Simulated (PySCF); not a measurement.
**Charges calculation of Li**

- system: Li (Im-3m, 1 atom in the cell)
- method: Hartree-Fock of a periodic cell in Gaussian orbitals, HF, pob-tzvp-rev2 (all-electron) (PySCF 2.14.0)

The structure derives from an entry of the Crystallography Open Database. The run did not end well.

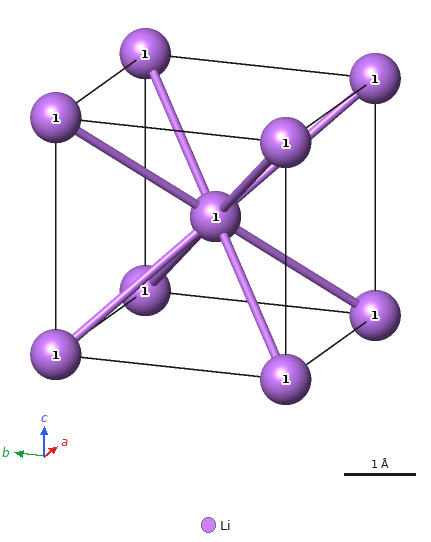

**Figure 1.** The structure as given in the input (ball-and-stick view of the cell 2 times as large as that of the calculation, set on its symmetry axes, seen at an oblique angle; atoms are numbered from 1 in the order of the input). Near neighbours in the crystal (not all of them lie inside the picture): Li has 8 Li at 3.04 Å.

## Input file
```python
import json
import numpy as np
from pyscf.pbc import gto, scf, dft, df
from pyscf.pbc.tools import pyscf_ase
import spglib
from ase import Atoms
from ase.io import read

conv = read('Li.cif')
a, x, z = spglib.find_primitive((conv.cell[:], conv.get_scaled_positions(), conv.numbers), symprec=1e-4)
atoms = Atoms(z, cell=a, scaled_positions=x, pbc=True)
cell = pyscf_ase.cell_from_ase(atoms)
cell.basis = 'pob-tzvp-rev2'
cell.exp_to_discard = 0.1
cell.precision = 1e-08
cell.max_memory = 5040  # MB
cell.verbose = 4
cell.build()

res = {}
kpts = cell.make_kpts([6, 6, 6])
mf = scf.KRHF(cell, kpts, exxdiv='ewald')
mf = mf.density_fit()
mf.with_df._cderi = 'cderi.h5'  # three-centre integrals saved by an earlier run on this cell, basis and mesh
mf = mf.smearing(sigma=0.00183747, method='fermi')  # hartree
mf.conv_tol = 1e-07
mf.max_cycle = 60

mf.kernel()
res.update(converged=bool(mf.converged), e_tot=mf.e_tot, nelec=cell.nelectron, nao=cell.nao, mesh=list(map(int, cell.mesh)), a=cell.lattice_vectors().tolist(), coords=cell.atom_coords().tolist(),
           mo_energy=[np.real(x).tolist() for x in mf.mo_energy], mo_occ=[np.real(x).tolist() for x in mf.mo_occ])
res.update(e_free=mf.e_free, e_zero=mf.e_zero)
res.update(kpts=cell.get_scaled_kpts(kpts).tolist())
res['parts'] = {k: float(np.real(v)) for k, v in mf.scf_summary.items() if np.isscalar(v)}
json.dump(res, open('results.json', 'w'))
if not mf.converged:
    raise SystemExit('SCF not converged')

print('levels (eV)')
for i, kp in enumerate(res['kpts'][:40]):
    print('k %7.4f %7.4f %7.4f  ' % tuple(kp), ' '.join('%.3f' % (x * 27.211386) for x in res['mo_energy'][i][:7]))

# Mulliken populations
dm, s = np.asarray(mf.make_rdm1()), np.asarray(mf.get_ovlp())
sites = cell.aoslice_by_atom()[:, 2:]
tot = np.einsum('kij,kji->i', dm, s).real / len(kpts)
res['mulliken'] = [cell.atom_charge(i) - tot[a0:a1].sum() for i, (a0, a1) in enumerate(sites)]
print('Mulliken charges', np.round(res['mulliken'], 5))
res['meta_lowdin'] = mf.mulliken_meta()[1].tolist()
res['done'] = True
json.dump(res, open('results.json', 'w'))
```

## File Li.cif
```
data_Li
_cell_length_a 3.50930000
_cell_length_b 3.50930000
_cell_length_c 3.50930000
_cell_angle_alpha 90.00000000
_cell_angle_beta 90.00000000
_cell_angle_gamma 90.00000000
_space_group_name_H-M_alt 'Im-3m'
_space_group_name_Hall '-I 4 2 3'
_space_group_IT_number 229
loop_
_space_group_symop_operation_xyz
'x,y,z'
'-x,-y,-z'
'-y,x,z'
'y,-x,-z'
'-x,-y,z'
'x,y,-z'
'y,-x,z'
'-y,x,-z'
'x,-y,-z'
'-x,y,z'
'-y,-x,-z'
'y,x,z'
'-x,y,-z'
'x,-y,z'
'y,x,-z'
'-y,-x,z'
'z,x,y'
'-z,-x,-y'
'z,-y,x'
'-z,y,-x'
'z,-x,-y'
'-z,x,y'
'z,y,-x'
'-z,-y,x'
'-z,x,-y'
'z,-x,y'
'-z,-y,-x'
'z,y,x'
'-z,-x,y'
'z,x,-y'
'-z,y,x'
'z,-y,-x'
'y,z,x'
'-y,-z,-x'
'x,z,-y'
'-x,-z,y'
'-y,z,-x'
'y,-z,x'
'-x,z,y'
'x,-z,-y'
'-y,-z,x'
'y,z,-x'
'-x,-z,-y'
'x,z,y'
'y,-z,-x'
'-y,z,x'
'x,-z,y'
'-x,z,-y'
'x+1/2,y+1/2,z+1/2'
'-x+1/2,-y+1/2,-z+1/2'
'-y+1/2,x+1/2,z+1/2'
'y+1/2,-x+1/2,-z+1/2'
'-x+1/2,-y+1/2,z+1/2'
'x+1/2,y+1/2,-z+1/2'
'y+1/2,-x+1/2,z+1/2'
'-y+1/2,x+1/2,-z+1/2'
'x+1/2,-y+1/2,-z+1/2'
'-x+1/2,y+1/2,z+1/2'
'-y+1/2,-x+1/2,-z+1/2'
'y+1/2,x+1/2,z+1/2'
'-x+1/2,y+1/2,-z+1/2'
'x+1/2,-y+1/2,z+1/2'
'y+1/2,x+1/2,-z+1/2'
'-y+1/2,-x+1/2,z+1/2'
'z+1/2,x+1/2,y+1/2'
'-z+1/2,-x+1/2,-y+1/2'
'z+1/2,-y+1/2,x+1/2'
'-z+1/2,y+1/2,-x+1/2'
'z+1/2,-x+1/2,-y+1/2'
'-z+1/2,x+1/2,y+1/2'
'z+1/2,y+1/2,-x+1/2'
'-z+1/2,-y+1/2,x+1/2'
'-z+1/2,x+1/2,-y+1/2'
'z+1/2,-x+1/2,y+1/2'
'-z+1/2,-y+1/2,-x+1/2'
'z+1/2,y+1/2,x+1/2'
'-z+1/2,-x+1/2,y+1/2'
'z+1/2,x+1/2,-y+1/2'
'-z+1/2,y+1/2,x+1/2'
'z+1/2,-y+1/2,-x+1/2'
'y+1/2,z+1/2,x+1/2'
'-y+1/2,-z+1/2,-x+1/2'
'x+1/2,z+1/2,-y+1/2'
'-x+1/2,-z+1/2,y+1/2'
'-y+1/2,z+1/2,-x+1/2'
'y+1/2,-z+1/2,x+1/2'
'-x+1/2,z+1/2,y+1/2'
'x+1/2,-z+1/2,-y+1/2'
'-y+1/2,-z+1/2,x+1/2'
'y+1/2,z+1/2,-x+1/2'
'-x+1/2,-z+1/2,-y+1/2'
'x+1/2,z+1/2,y+1/2'
'y+1/2,-z+1/2,-x+1/2'
'-y+1/2,z+1/2,x+1/2'
'x+1/2,-z+1/2,y+1/2'
'-x+1/2,z+1/2,-y+1/2'
loop_
_atom_site_label
_atom_site_type_symbol
_atom_site_symmetry_multiplicity
_atom_site_Wyckoff_symbol
_atom_site_fract_x
_atom_site_fract_y
_atom_site_fract_z
_atom_site_occupancy
Li1 Li 2 a 0.0000000000 0.0000000000 0.0000000000 1
```

Launch command:
```bash
OMP_NUM_THREADS=4 python -u run.py > log
```

## Log
```
UserWarning: Electron number 3 and spin 0 are not consistent in cell

  warnings.warn('Electron number %d and spin %d are not consistent '
Discarded 0 diffused primitive functions, 0 contracted functions

PySCF version 2.14.0

[INPUT] verbose = 4
[INPUT] num. atoms = 1
[INPUT] num. electrons = 3
[INPUT] charge = 0
[INPUT] spin (= nelec alpha-beta = 2S) = 0
[INPUT] symmetry False subgroup None
[INPUT] Mole.unit = angstrom
[INPUT] Symbol           X                Y                Z      unit          X                Y                Z       unit  Magmom
[INPUT]  1 Li     0.000000000000   0.000000000000   0.000000000000 AA    0.000000000000   0.000000000000   0.000000000000 Bohr   0.0

nuclear repulsion = -2.46946608444416
number of shells = 5
number of NR pGTOs = 13
number of NR cGTOs = 7
basis = pob-tzvp-rev2
ecp = {}
lattice vectors  a1 [-3.315807944, 3.315807944, 3.315807944]
                 a2 [3.315807944, -3.315807944, 3.315807944]
                 a3 [3.315807944, 3.315807944, -3.315807944]
dimension = 3
low_dim_ft_type = None
Cell volume = 145.824
exp_to_discard = 0.1
rcut = 20.985250999143467 (nimgs = [5 5 5])
precision = 1e-08
pseudo = None
ke_cutoff = 317822.45847019175
    = [1459 1459 1459] mesh (3105745579 PWs)

******** <class 'pyscf.pbc.scf.smearing.SmearingKRHF'> ********
method = SmearingKRHF
initial guess = minao
damping factor = 0
level_shift factor = 0
DIIS = <class 'pyscf.scf.diis.CDIIS'>
diis_start_cycle = 1
diis_space = 8
diis_damp = 0
SCF conv_tol = 1e-07
SCF conv_tol_grad = None
SCF max_cycles = 60
direct_scf = True
direct_scf_tol = 1e-13

******** PBC SCF flags ********
N kpts = 216
Exchange divergence treatment (exxdiv) = ewald
    madelung (= occupied orbital energy shift) = 0.09146170683126412
    Total energy shift due to Ewald probe charge = -1/2 * Nelec*madelung = -0.137192560247
Smearing method = fermi
DF object = <pyscf.pbc.df.df.GDF object>
Set gradient conv threshold to 0.000316228

******** <class 'pyscf.pbc.df.rsdf_builder._RSNucBuilder'> ********
mesh = [9 9 9] (729 PWs)
ke_cutoff = 9.575241438936509
omega = 0.402418378244553
exclude_d_aux = False
exclude_dd_block = True
j2c_eig_always = False
has_long_range = True
init E= -7.61759618336425
    sigma = 0.00183747  Optimized mu = 0.144832472428  entropy = 0.30458409515
    Total E(T) = -7.44336600984397  Free energy = -7.44392567398128  E0 = -7.44364584191263
cycle= 1 E= -7.44336600984397  delta_E= 0.174  |g|=    1  |ddm|= 27.1
    sigma = 0.00183747  Optimized mu = 0.0862197152233  entropy = 0.304584092123
```

## Outcome

| quantity | value |
| --- | --- |
| outcome | stopped at the time limit |
| space group (tolerance 0.01 Å) | Im-3m (229) |
| hardware | 4 threads of Intel Xeon @ 2.70GHz, 189 GiB of memory available, shared host |
| wall time | 20 min (CPU time 73 min) |
| peak memory | 0.22 GiB |

## What went wrong

The run was cut off by its time limit, so the output is incomplete.
